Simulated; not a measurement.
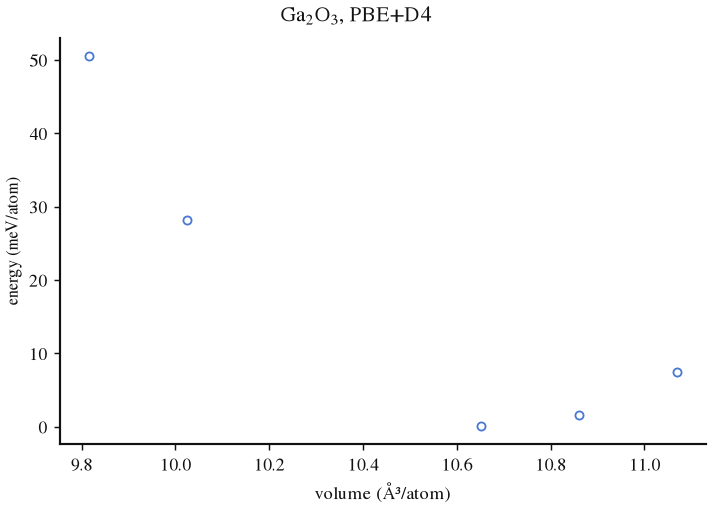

The plot gives the computed energy against volume for Ga₂O₃, space group C2/m (No. 12).

Structure:
```xyz
10
Lattice="6.1070 -1.5186 0.0000 6.1070 1.5186 0.0000 -1.3860 0.0000 5.6300" Properties=species:S:1:pos:R:3 pbc="T T T"
Ga    3.2184    0.0000    3.8621
Ga    7.6096    0.0000    1.7679
Ga   10.8240    0.0000    1.1564
Ga    0.0041    0.0000    4.4736
O     5.1267    0.0000    4.1853
O     5.7013    0.0000    1.4447
O     9.4919    0.0000    2.4592
O     1.3361    0.0000    3.1708
O     8.9710    0.0000    5.0118
O     1.8570    0.0000    0.6182
```

How it was computed, with an electronic-structure code: plane-wave DFT, no spin polarisation; energies at scaled volumes of the given cell, shape and fractions fixed, counted from the fit's minimum, third-order Birch-Murnaghan fit. Level: PBE with D4.

- k mesh: 9×9×5
- occupations: Fermi–Dirac
- smearing width: 0.05 eV
- potentials: built-in PAW
- wave cutoff: 420 eV
- density cutoff: 1680 eV

The points at volume 10.23 Å³/atom and 10.44 Å³/atom are left out of the plot. What values does the calculation give there?

```tsv
volume (Å³/atom)	energy (meV/atom)
10.23	12.86
10.44	3.68
```

Keep in mind: the atomic fractions, and in a volume scan the shape, are frozen while scaling, which makes layered, chain and framework solids too stiff.

The PBE+D4 equation of state behind this (10 atoms in its input) needed 99 s of wall time on 2 threads of Intel Xeon at 2.6 GHz (Ice Lake). The host was shared, so the time is rough. The program was a development build.
